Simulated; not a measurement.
Start from this file.

```cif
data_structure
_symmetry_space_group_name_H-M 'I m m 2'
_symmetry_Int_Tables_number 44
_cell_length_a 4.5808
_cell_length_b 4.5808
_cell_length_c 6.4782
_cell_angle_alpha 90.000
_cell_angle_beta 90.000
_cell_angle_gamma 90.000
_cell_volume 135.94
loop_
_atom_site_label
_atom_site_type_symbol
_atom_site_symmetry_multiplicity
_atom_site_Wyckoff_symbol
_atom_site_fract_x
_atom_site_fract_y
_atom_site_fract_z
_atom_site_occupancy
In1 In 2 a 0.00000 0.00000 0.00000 1
Sb1 Sb 2 b 0.50000 0.00000 0.20369 1
```

What would you see if this were drawn?

It has the composition InSb. It belongs to space group Imm2 (No. 44) and has a body-centred orthorhombic lattice. Content of the cell: 2 In, 2 Sb (Z = 2). Each In atom has four Sb in a distorted tetrahedral arrangement at 2.64 to 2.99 Å around it. Around each Sb lie four In in a distorted tetrahedral arrangement at 2.64 to 2.99 Å. The bonds build a three-dimensional framework.

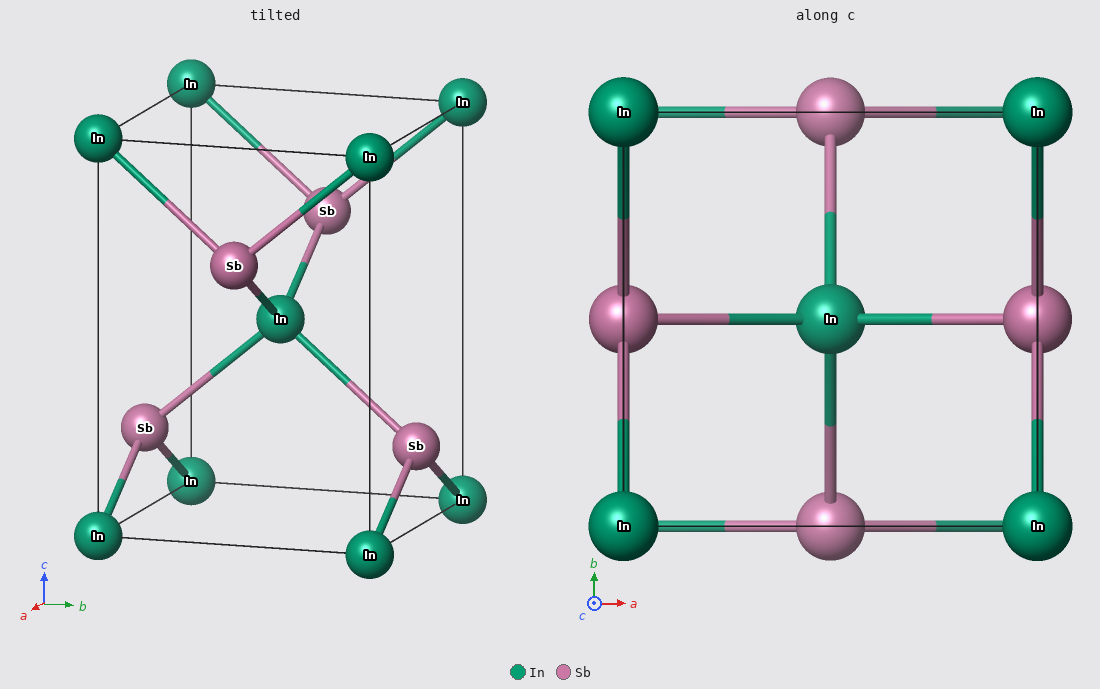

A ball-and-stick picture of a crystal structure, seen slightly off an axis and along the c axis. Lines trace the edges of the conventional unit cell. Colours: indium teal, antimony pink.

Provenance: a structure as deposited in the Crystallography Open Database. The cell was then strained or its atoms displaced on purpose. It went into a calculation with the program.

At this level of theory the run's own cell isn't at rest (compressed, at 5 GPa and force components up to 2.0 eV/Å), so its distances can differ from those at equilibrium, the more so the softer the solid.

Run time: the PBE single point behind this (2 atoms in its input) took 27 s of wall time on one thread of Intel Xeon Platinum 8488C (Sapphire Rapids), with a peak memory of 0.66 GiB. The command was `dft run input.yaml --threads 1 --pin off --max-ram 2560MiB --backend cpu --events-out ev --progress --plain --runs-dir out`. The host was shared, and the program was a development build.
